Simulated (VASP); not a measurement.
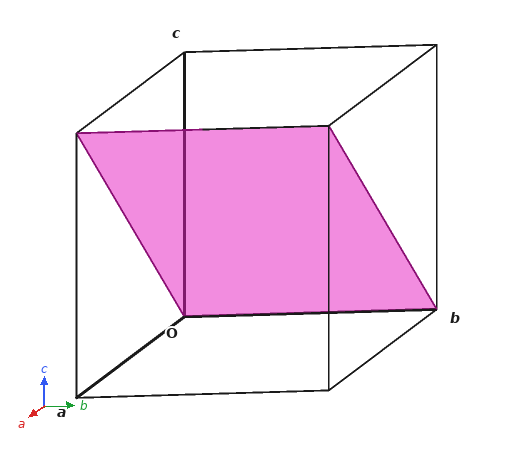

Crystal: ScB₂, an entry of the Crystallography Open Database, as set up for an electronic-structure calculation. Every member of one family of equally spaced planes, hx + ky + lz = a whole number, that cuts the unit cell is shaded (one member passes through the origin O). All values are computed from the atomic coordinates in the standard setting (tolerance 0.002 Å).

a = 3.150 Å, b = 3.150 Å, c = 3.520 Å, α = 90.00°, β = 90.00°, γ = 120.00°.

Q: Index the planes.

A: (1 0 −1), in four indices (1 0 −1 −1); the opposite sign names the same planes. The member next to the origin meets the axes a at 1, b never, c at −1.

Q: What is the spacing?

A: d = 2.156 Å.

Q: The space group is No. 191, P6/mmm. How many reflections hkl are equivalent to this one (itself included), and does it occur?

A: 12 reflections are equivalent in the Laue class 6/mmm. The space group allows the reflection.

Cost: the PBE single point behind this (3 atoms in its input) took 30 s of wall time on one MPI rank of Intel Xeon Platinum 8488C (Sapphire Rapids). Command: `mpirun -np 1 vasp_std > vasp.out`. The host was shared with other jobs, which can slow a run.
